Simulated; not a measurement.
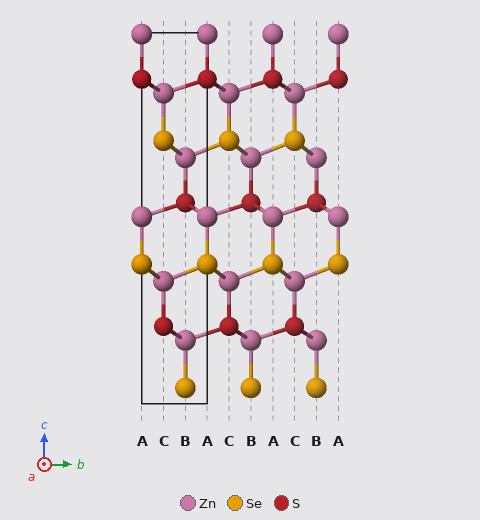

The picture looks along a close-packed row of the hexagonal mesh; c points upwards. The dashed lines mark the three columns A (0, 0), B (1/3, 2/3) and C (2/3, 1/3). The sequence starts with the first layer at or above the cell's origin.

The compound is Zn2SeS, taken as the input geometry of an electronic-structure calculation (not necessarily at equilibrium).

Question: Read off the stacking sequence over one period.

Answer: Se(B) – Zn(B) – S(C) – Zn(C) – Se(A) – Zn(A) – S(B) – Zn(B) – Se(C) – Zn(C) – S(A) – Zn(A) (twelve layers in 19.15 Å).

Question: How are the S and Se layers alone stacked?

Answer: S and Se layers alone: BCABCA, the cubic close-packed type.

Question: Which positions between or in the S and Se layers do the other atoms fill?

Answer: Zn: six tetrahedral sites, counted in one hexagonal cell.

The PBE single point behind this (16 atoms in its input) needed 4.6 s (wall time) on 4 threads (processor not recorded). The program was a development build.
